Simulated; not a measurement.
# Geometry relaxation, with input and output: AlCu (part 3 of 3)

AlCu (slab, 20 atoms in the cell); DFT PBE, scalar-relativistic, plane waves, PAW, no spin polarisation; cutoff 420 eV, 9×6×1 k-mesh, Gaussian smearing of 0.1 eV. The structure derives from an entry of the Crystallography Open Database. It belongs to a series of runs on one base structure; here: (0 0 1) slab, atoms relaxed.

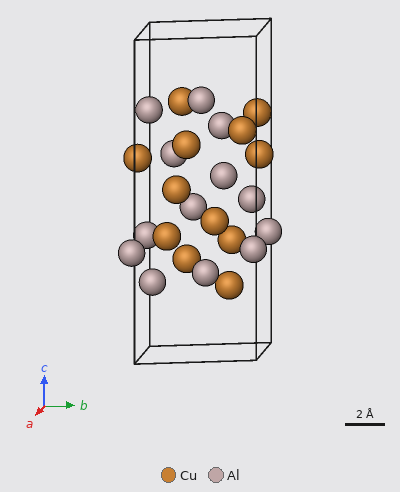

*The geometry at step 4 of the log (spheres-only view of the cell of the calculation, with the vacuum cut short, seen slightly off an axis).*

**Trajectory as extended XYZ (Å, eV, eV/Å), 6 frames, from step=1 to step=6**
```
20
Lattice="4.1033 0.0000 0.0000 -2.0516 6.0480 0.0000 0.0000 0.0000 25.5162" Properties=species:S:1:pos:R:3:forces:R:3 step=1 energy=-71626.16988
Cu    0.0000    3.9470    7.5000    0.0014   0.3197   0.6634
Al    2.0516    0.3715    8.3492   -0.0031  -0.0566  -0.4331
Al    2.0516    3.4145    8.8545   -0.0016  -0.1941  -0.3307
Cu    0.0000    1.9117    9.0654    0.0016   0.1326  -0.2236
Cu    0.0000    4.3891   10.0350   -0.0032  -0.0712   0.1776
Al    2.0516    5.9205   10.3414    0.0058   0.0428  -0.1941
Cu    2.0516    1.4039   10.6477   -0.0038  -0.0382   0.2377
Cu    2.0516    3.8813   11.6173   -0.0025  -0.1125  -0.0796
Al    0.0000    2.3785   11.8282    0.0053   0.0010  -0.0709
Al    0.0000    5.4214   12.3335    0.0007   0.0511  -0.0506
Cu    2.0516    1.8460   13.1827   -0.0012   0.0025   0.0113
Al    2.0516    4.3185   14.0319   -0.0002  -0.0677   0.0242
Al    0.0000    1.3134   14.5372   -0.0017   0.0031   0.1174
Cu    0.0000    5.8587   14.7482    0.0029   0.0687  -0.0629
Cu    2.0516    2.2881   15.7178    0.0014   0.0267  -0.4117
Al    0.0000    3.8195   16.0241   -0.0042   0.0487   0.3410
Cu    2.0516    5.3509   16.3304    0.0030   0.1987   0.4244
Cu    0.0000    1.7803   17.3000   -0.0060  -0.3213   0.2294
Al    2.0516    0.2775   17.5110    0.0018   0.1872  -0.3475
Al    2.0516    3.3204   18.0162    0.0037  -0.2212  -0.0215
20
Lattice="4.1033 0.0000 0.0000 -2.0516 6.0480 0.0000 0.0000 0.0000 25.5162" Properties=species:S:1:pos:R:3:forces:R:3 step=2 energy=-71626.34722
Cu   -0.0001    4.0204    7.5611    0.0012   0.2608   0.3590
Al    2.0510    0.4086    8.2886   -0.0010  -0.0088  -0.2549
Al    2.0514    3.4067    8.8341   -0.0017  -0.1773  -0.1856
Cu   -0.0002    1.9257    9.0304    0.0006   0.0882  -0.1367
Cu   -0.0002    4.3959   10.0457   -0.0018  -0.0421   0.2055
Al    2.0518    5.9221   10.2982    0.0034   0.0260  -0.1297
Cu    2.0515    1.3976   10.6372   -0.0026  -0.0660   0.1803
Cu    2.0515    3.8806   11.6080   -0.0015  -0.0725  -0.0512
Al    0.0002    2.3723   11.8128    0.0035  -0.0001  -0.0381
Al    0.0001    5.4265   12.3344    0.0000   0.0196  -0.0416
Cu    2.0517    1.8408   13.1783   -0.0012   0.0117   0.0125
Al    2.0518    4.3134   14.0431   -0.0004  -0.0510   0.0064
Al    0.0000    1.3032   14.5508   -0.0015   0.0357   0.0623
Cu    0.0003    5.8471   14.7592    0.0028   0.0070  -0.0720
Cu    2.0517    2.2886   15.6961    0.0012   0.0535  -0.3486
Al   -0.0001    3.8196   16.0894   -0.0025   0.0163   0.2165
Cu    2.0519    5.3453   16.3758    0.0016   0.0904   0.3118
Cu   -0.0002    1.7493   17.3258   -0.0042  -0.1845   0.1533
Al    2.0518    0.2963   17.4770    0.0016   0.1663  -0.2368
Al    2.0522    3.2528   18.0258    0.0025  -0.1731  -0.0148
20
Lattice="4.1033 0.0000 0.0000 -2.0516 6.0480 0.0000 0.0000 0.0000 25.5162" Properties=species:S:1:pos:R:3:forces:R:3 step=3 energy=-71626.51677
Cu   -0.0002    4.1756    7.6777   -0.0010  -0.0373   0.0077
Al    2.0508    0.4945    8.2137    0.0005   0.1363  -0.0509
Al    2.0507    3.3526    8.8259    0.0001   0.0286  -0.0262
Cu   -0.0006    1.9495    8.9896    0.0004   0.0047   0.0013
Cu   -0.0007    4.3933   10.1112    0.0019  -0.0697   0.0559
Al    2.0521    5.9113   10.2300   -0.0018  -0.0128  -0.0961
Cu    2.0510    1.3508   10.6517   -0.0005  -0.0403   0.0367
Cu    2.0512    3.8643   11.5977   -0.0016  -0.0113  -0.0365
Al    0.0004    2.3503   11.7960   -0.0010  -0.0015  -0.0407
Al   -0.0003    5.4179   12.3402    0.0003   0.0065   0.0634
Cu    2.0514    1.8301   13.1645    0.0017  -0.0155  -0.0328
Al    2.0517    4.3108   14.0497    0.0011   0.0853  -0.0163
Al   -0.0001    1.3041   14.5585   -0.0004  -0.0468   0.0548
Cu    0.0011    5.8198   14.7581   -0.0009  -0.0028   0.0050
Cu    2.0519    2.3236   15.5987    0.0015   0.0491  -0.0050
Al   -0.0002    3.8268   16.1908    0.0019   0.0156   0.0432
Cu    2.0525    5.3277   16.4715   -0.0015  -0.0825   0.0430
Cu   -0.0005    1.7167   17.3511    0.0044   0.0258   0.0482
Al    2.0524    0.3820   17.3743   -0.0027  -0.1201  -0.0357
Al    2.0534    3.1113   18.0207   -0.0024   0.0886  -0.0196
20
Lattice="4.1033 0.0000 0.0000 -2.0516 6.0480 0.0000 0.0000 0.0000 25.5162" Properties=species:S:1:pos:R:3:forces:R:3 step=4 energy=-71626.53418
Cu   -0.0010    4.2220    7.6930   -0.0006  -0.0156  -0.0206
Al    2.0505    0.5511    8.1745    0.0007   0.0642  -0.0280
Al    2.0502    3.3616    8.7959    0.0006  -0.0094   0.0506
Cu   -0.0010    1.9668    9.0027   -0.0002   0.0236  -0.0288
Cu   -0.0008    4.3622   10.1312   -0.0009  -0.0003   0.0271
Al    2.0513    5.8949   10.1683    0.0027  -0.0793  -0.0084
Cu    2.0507    1.3157   10.6505   -0.0025   0.0227   0.0186
Cu    2.0509    3.8468   11.5806   -0.0006   0.0047   0.0060
Al    0.0001    2.3163   11.7974    0.0010   0.0190  -0.0413
Al    0.0002    5.4093   12.3465   -0.0011   0.0111  -0.0016
Cu    2.0519    1.8231   13.1672    0.0003  -0.0210  -0.0054
Al    2.0524    4.3268   14.0318    0.0000   0.0290   0.0382
Al    0.0001    1.2936   14.5946    0.0024  -0.0175  -0.0043
Cu    0.0013    5.8141   14.7651   -0.0010  -0.0040   0.0133
Cu    2.0526    2.3480   15.5903    0.0010  -0.0091   0.0131
Al    0.0006    3.8191   16.2100   -0.0014   0.0270  -0.0459
Cu    2.0526    5.3060   16.4967   -0.0024   0.0046  -0.0207
Cu    0.0005    1.7228   17.4023   -0.0053  -0.0241  -0.0040
Al    2.0522    0.3751   17.3646    0.0053   0.0100  -0.0203
Al    2.0528    3.1376   18.0087    0.0020  -0.0357   0.0625
20
Lattice="4.1033 0.0000 0.0000 -2.0516 6.0480 0.0000 0.0000 0.0000 25.5162" Properties=species:S:1:pos:R:3:forces:R:3 step=5 energy=-71626.53846
Cu   -0.0011    4.2472    7.7014    0.0001  -0.0063   0.0199
Al    2.0509    0.5882    8.1465   -0.0006   0.0050  -0.0066
Al    2.0502    3.3717    8.8169    0.0000   0.0034   0.0092
Cu   -0.0009    1.9780    8.9903    0.0005   0.0134   0.0006
Cu   -0.0008    4.3691   10.1450    0.0000   0.0023  -0.0178
Al    2.0518    5.8946   10.1525    0.0004  -0.0099  -0.0250
Cu    2.0506    1.3189   10.6431   -0.0007   0.0033   0.0160
Cu    2.0507    3.8597   11.5936   -0.0004  -0.0115  -0.0017
Al    0.0004    2.3208   11.7814   -0.0002   0.0063   0.0015
Al   -0.0009    5.4197   12.3519    0.0006  -0.0047   0.0000
Cu    2.0524    1.8260   13.1632    0.0001  -0.0070   0.0041
Al    2.0518    4.3273   14.0459    0.0014  -0.0067  -0.0089
Al    0.0008    1.2850   14.5793   -0.0011   0.0002   0.0231
Cu    0.0011    5.8102   14.7711   -0.0004   0.0125  -0.0047
Cu    2.0530    2.3335   15.5996    0.0003   0.0113  -0.0172
Al    0.0004    3.8042   16.1996    0.0001  -0.0035   0.0182
Cu    2.0523    5.2856   16.5012    0.0000  -0.0042  -0.0102
Cu    0.0000    1.7042   17.3957    0.0000   0.0005   0.0036
Al    2.0525    0.3592   17.3573   -0.0004  -0.0034   0.0193
Al    2.0529    3.1099   18.0363    0.0004  -0.0009  -0.0234
20
Lattice="4.1033 0.0000 0.0000 -2.0516 6.0480 0.0000 0.0000 0.0000 25.5162" Properties=species:S:1:pos:R:3:forces:R:3 step=6 energy=-71626.53918
Cu   -0.0012    4.2501    7.7077    0.0001   0.0004   0.0021
Al    2.0505    0.5934    8.1424    0.0002   0.0069  -0.0057
Al    2.0501    3.3688    8.8207    0.0000   0.0022   0.0037
Cu   -0.0010    1.9813    8.9921    0.0001  -0.0007  -0.0004
Cu   -0.0009    4.3704   10.1460    0.0000  -0.0046  -0.0051
Al    2.0516    5.8906   10.1362    0.0000  -0.0024   0.0055
Cu    2.0504    1.3132   10.6463    0.0000   0.0038   0.0033
Cu    2.0507    3.8561   11.5893    0.0002  -0.0037   0.0087
Al    0.0003    2.3185   11.7836   -0.0006  -0.0012  -0.0048
Al    0.0000    5.4159   12.3529   -0.0004   0.0004  -0.0013
Cu    2.0523    1.8211   13.1643    0.0005   0.0024  -0.0013
Al    2.0526    4.3266   14.0414   -0.0004   0.0025  -0.0063
Al    0.0006    1.2858   14.5904   -0.0001  -0.0003  -0.0068
Cu    0.0012    5.8118   14.7720    0.0001  -0.0029   0.0023
Cu    2.0529    2.3396   15.5951    0.0002  -0.0024   0.0030
Al    0.0004    3.8059   16.2048    0.0004   0.0027  -0.0007
Cu    2.0522    5.2883   16.4950   -0.0005  -0.0024   0.0057
Cu    0.0000    1.7046   17.3997    0.0000   0.0014  -0.0005
Al    2.0523    0.3595   17.3632    0.0003   0.0012  -0.0041
Al    2.0530    3.1114   18.0288    0.0000  -0.0034   0.0026
```

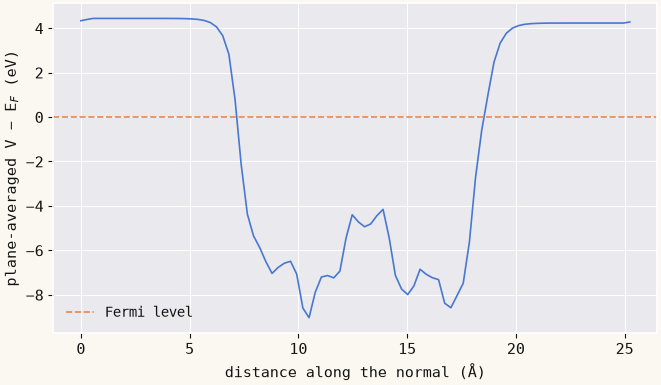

*Plane average of the electrostatic potential energy of an electron across the cell, from the Fermi level.*

The vacuum level lies 4.23 eV above the Fermi level on the upper side and 4.44 eV on the lower.

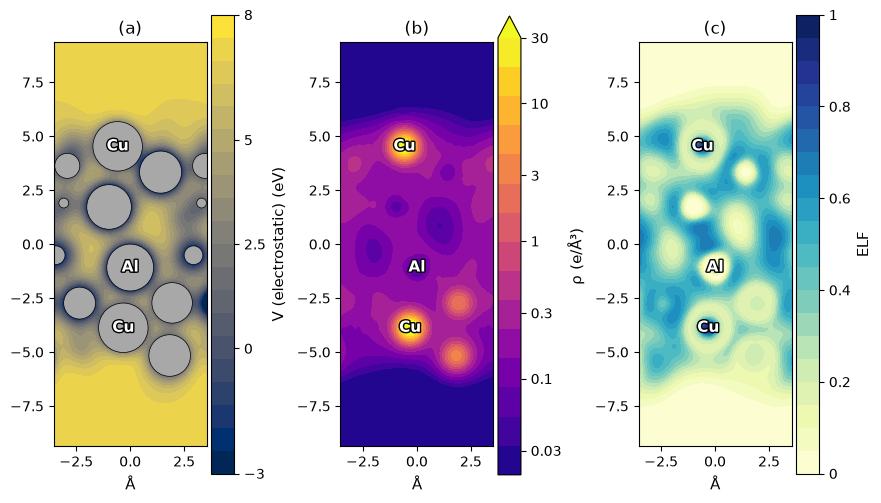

*(a) electrostatic potential energy of an electron; (b) valence charge density (pseudo); (c) electron localisation function on the (100) plane of the calculation cell, a cut from vacuum to vacuum. Grey discs, where drawn, cover atomic cores.*

The section cuts through Cu and Al sites. The density dies away to nearly zero in the vacuum. The strong features right at Cu lie inside the PAW spheres (semicore, d or f shells) and say nothing about bonding. The fields are those of the smooth PAW valence density.

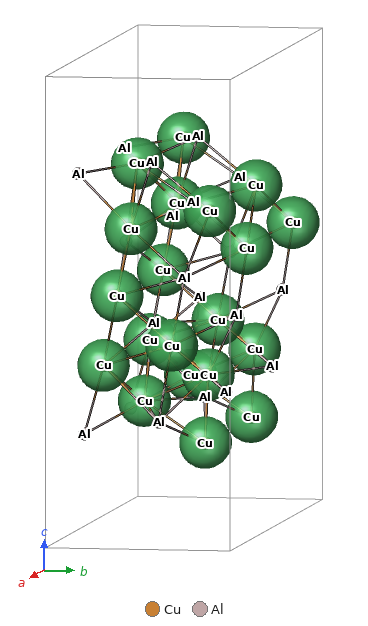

*Isosurface of the valence charge density (pseudo) at 0.6 e/Å³ (green), seen slightly off an axis. Sticks mark near contacts.*

At this value the density breaks into separate islands; it holds about 75 % of the electrons treated as valence (semicore included). It is pinched off along the Al–Cu (2.42 Å), Cu–Cu (2.44 Å), Al–Cu (2.47 Å) and Cu–Cu (2.49 Å) contacts. On the grid the lowest density along these lines, outside the cores, is 0.28 e/Å³ (Al–Cu, 2.42 Å), 0.32 e/Å³ (Cu–Cu, 2.44 Å), 0.26 e/Å³ (Al–Cu, 2.47 Å) and 0.32 e/Å³ (Cu–Cu, 2.49 Å).

The run was set up as follows.

**Input file**
```yaml
crystal:
  lattice:
    - [4.103287607, 0.0, 0.0]
    - [-2.0516438035, 6.0480067999, 0.0]
    - [0.0, 0.0, 25.51624647]
  atoms:
    - { symbol: Cu, position: [0.3263058219, 0.6526116437, 0.2939303792] }
    - { symbol: Al, position: [0.5307163455, 0.061432691, 0.3272116179] }
    - { symbol: Al, position: [0.7822794411, 0.5645588822, 0.3470140848] }
    - { symbol: Cu, position: [0.1580427322, 0.3160854645, 0.3552808408] }
    - { symbol: Cu, position: [0.3628535633, 0.7257071266, 0.3932800292] }
    - { symbol: Al, position: [0.9894587328, 0.9789174656, 0.4052854993] }
    - { symbol: Cu, position: [0.6160639023, 0.2321278045, 0.4172909693] }
    - { symbol: Cu, position: [0.8208747333, 0.6417494667, 0.4552901578] }
    - { symbol: Al, position: [0.1966380245, 0.3932760489, 0.4635569137] }
    - { symbol: Al, position: [0.4482011201, 0.8964022401, 0.4833593806] }
    - { symbol: Cu, position: [0.6526116437, 0.3052232874, 0.5166406194] }
    - { symbol: Al, position: [0.8570221674, 0.7140443348, 0.5499218581] }
    - { symbol: Al, position: [0.108585263, 0.2171705259, 0.569724325] }
    - { symbol: Cu, position: [0.4843485541, 0.9686971082, 0.5779910809] }
    - { symbol: Cu, position: [0.6891593852, 0.3783187703, 0.6159902694] }
    - { symbol: Al, position: [0.3157645546, 0.6315291093, 0.6279957394] }
    - { symbol: Cu, position: [0.9423697241, 0.8847394482, 0.6400012095] }
    - { symbol: Cu, position: [0.1471805552, 0.2943611104, 0.6780003979] }
    - { symbol: Al, position: [0.5229438463, 0.0458876926, 0.6862671539] }
    - { symbol: Al, position: [0.7745069419, 0.5490138838, 0.7060696208] }
basis:
  ecutwfc: 420
kpoints:
  mp_grid: { grid: [9, 6, 1] }
hamiltonian:
  xc: pbe
scf:
  occupations: { method: gaussian, width: 0.1 }
output:
  forces: true
  eigenvalues: true
  write_density: true
  write_potential: true
  elf: true
  volumetric_format: npy
relax:
  adjacent_minimum: "off"
  f_tol: 0.02
  max_steps: 60
efield:
  axis: 3
  dipole_correction: true
  ramp_width: 0.04
```

Launched with:
```bash
dft run input.yaml --threads 2 --pin off --max-ram 5120MiB --backend cpu --events-out ev --progress --plain --runs-dir out
```

**Results in brief**

```csv
quantity,value
outcome,converged
electrons treated,220
free energy,−71626.5392 eV
"work function, top face",4.23 eV
"work function, bottom face",4.44 eV
Fermi energy,2.882 eV
gap on the k-point mesh,none (metallic)
final volume,633.23 Å³
work function (upper face),4.23 eV
largest force (length of the vector) at the end,0.009 eV/Å
hardware,"2 threads of Arm Neoverse V2, 24 GiB of memory available, shared host"
wall time,23 min (CPU time 46 min)
peak memory,2.2 GiB
```

Warnings of the run: the k-point mesh lowers the symmetry that the run can use; the exchange-correlation potential is rough where the density is thin.
